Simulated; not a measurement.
Given this structure:

Space group P4/mmm (No. 123). a = 3.010 Å, b = 3.010 Å, c = 3.742 Å, α = 90.00°, β = 90.00°, γ = 90.00°
| atom | site | symmetry | x | y | z |
| --- | --- | --- | --- | --- | --- |
| Hg | 1a | 4/mmm | 0.0000 | 0.0000 | 0.0000 |
| Pd | 1d | 4/mmm | 0.5000 | 0.5000 | 0.5000 |

What would you see if this were drawn?

Answer. The material is HgPd. It is primitive tetragonal, space group P4/mmm (No. 123). The structure is of the kind named CuAu (L1₀) type. In the cell are 1 Hg, 1 Pd, which makes 1 formula unit. Around each Hg lie eight Pd and four Hg in a distorted cuboctahedral arrangement (2.83 Å to Pd, 3.01 Å to Hg). Pd is coordinated by eight Hg and four Pd in a distorted cuboctahedral arrangement (2.83 Å to Hg, 3.01 Å to Pd). The bonds build a three-dimensional framework.

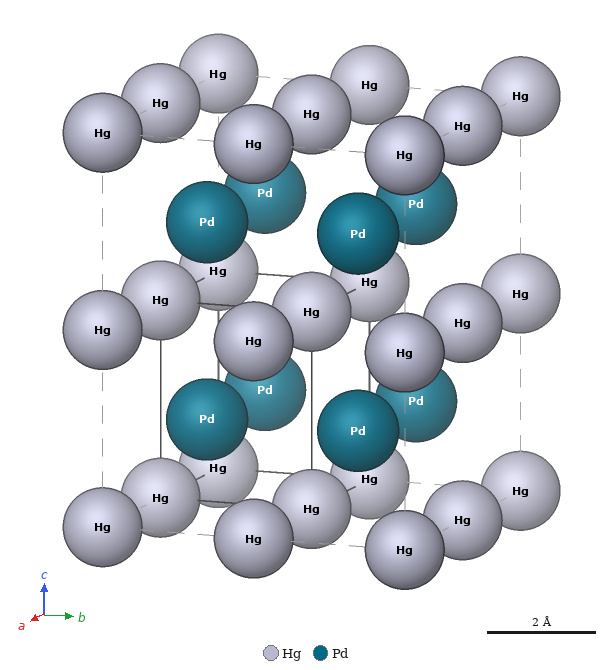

Spheres-only representation of a periodic structure, projected slightly off an axis. The solid box is one conventional unit cell, and 2×2×2 cells are shown. Colours: mercury light grey, palladium blue.

It goes back to a structure as deposited in the Crystallography Open Database. Earlier steps of the study, as a rule a relaxation of our own, may have changed the cell and positions, so they can lie some per cent off the listed ones. It was the input of a calculation with the program.

A run of the PBEsol single point behind this (2 atoms in its input) took 36 s (wall time) on one thread of Arm Neoverse V2, with a peak memory of 0.56 GiB. Command: `dft run input.yaml --threads 1 --pin off --max-ram 2560MiB --backend cpu --events-out ev --progress --plain --runs-dir out`. The host was shared, and the program was a development build.
